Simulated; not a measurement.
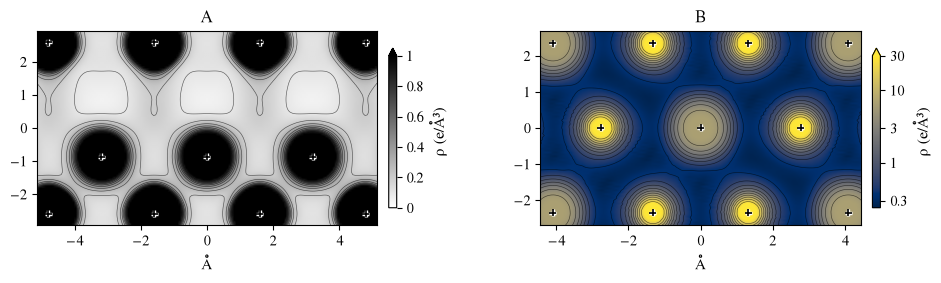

The valence pseudo-density of 2 systems, each on a plane through atoms (crosses mark nuclei in the plane).

Theory: Kohn-Sham DFT of a periodic cell, PBEsol, built-in PAW.

System 1: TiO, the (110) plane of the conventional cell. Space group P-6m2; computed pressure about −39 GPa in this cell.

```cif
data_structure
_symmetry_space_group_name_H-M 'P 1'
_symmetry_Int_Tables_number 1
_cell_length_a 2.9900
_cell_length_b 2.9900
_cell_length_c 3.1939
_cell_angle_alpha 90.000
_cell_angle_beta 90.000
_cell_angle_gamma 120.000
_cell_volume 24.73
loop_
_atom_site_label
_atom_site_type_symbol
_atom_site_fract_x
_atom_site_fract_y
_atom_site_fract_z
_atom_site_occupancy
Ti1 Ti 0.66667 0.33333 0.00000 1
O1 O 0.00000 0.00000 0.50000 1
```

System 2: Ge₂Mo, the (11̄0) plane of the conventional cell. Space group I4/mmm; a cell that goes back to a database of computed crystals (as listed there, or changed since), not necessarily the ambient phase; computed pressure about −2 GPa in this cell.

```
Mo Ge
1.0
     3.32019    0.00000    0.00000
     0.00000    3.32019    0.00000
     0.00000    0.00000    8.18638
Mo Ge
2 4
Direct
  0.00000 0.00000 0.00000
  0.50000 0.50000 0.50000
  0.00000 0.00000 0.33833
  0.50000 0.50000 0.83833
  0.00000 0.00000 0.66167
  0.50000 0.50000 0.16167
```

Which map belongs to which system?

Answer. Panel A is system 1, TiO: the plane holds Ti and O. Ti–O (2.35 Å): the density is about 0.27 e/Å³ at the midpoint. Panel B is system 2, Ge₂Mo: the plane holds Mo and Ge. Ge–Ge (2.65 Å): ρ is about 0.3 e/Å³ halfway.

Run times: of two timed runs behind this (inputs of 2 to 3 atoms), the shorter took 3.4 s of wall time and the longer 24 s, on 2 threads of Intel Xeon at 2.5 GHz (Skylake/Cascade Lake). Among them: PBEsol single point, 3.4 s. Launch command: `dft run input.yaml --threads 2 --pin off --max-ram 5632MiB --backend cpu --events-out ev --progress --plain --runs-dir out`. The hosts were shared, so the times are rough. The program was a development build.
